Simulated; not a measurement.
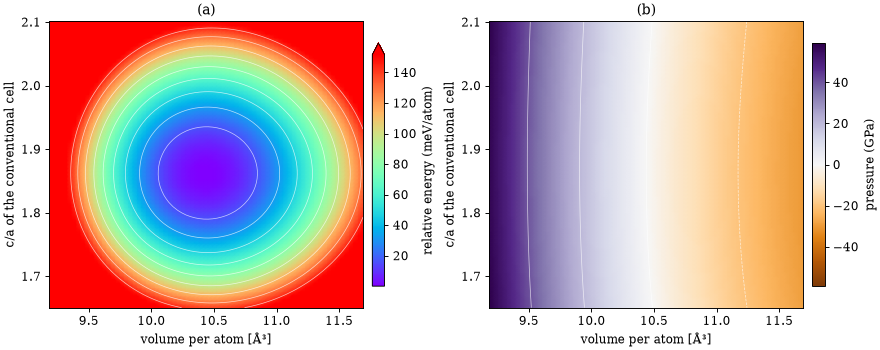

NbN (P6_3/mmc, No. 194; 4 atoms in the cell). The energy is mapped over volume and the cell's shape. Coordinates scanned: (1) volume per atom; (2) c/a of the conventional cell. Nothing is relaxed (symmetry fixes all fractional coordinates). The scan uses a 7 × 7 grid. Points are written as (first, second). All energies are given in meV/atom relative to the lowest grid point. Theory: DFT PBEsol, scalar-relativistic, plane waves, PAW. Settings: cutoff 520 eV, k-mesh 18×18×8 in the order of the run's cell vectors, gaussian smearing 0.15 eV, no spin polarisation.

Panel (a) is the energy and panel (b) the computed pressure on the same grid.

In the figure: a smooth colour map with a few white contour lines, one colour for all values above the top of the scale. Between grid points the surface is interpolated.

> How does the pressure vary over the map, and what is it at the lowest grid point?

It runs from −30 GPa at (11.69 Å³, 1.862) to 59 GPa at (9.19 Å³, 1.651). At the lowest grid point, (10.44 Å³, 1.862), it is 0 GPa. The pressure is minus the slope of the energy with volume, so it vanishes at the true minimum, which need not be a grid point.

PAW datasets: the set soft_1.

The run behind this (4 atoms in its input) took 10 min (wall time) on 2 threads of Arm Neoverse N1. Launch command: `dft run input.yaml --threads 2 --pin off --max-ram 4096MiB --backend cpu --events-out ev --progress --plain --runs-dir out`. The host was shared with other jobs. The program was a development build.
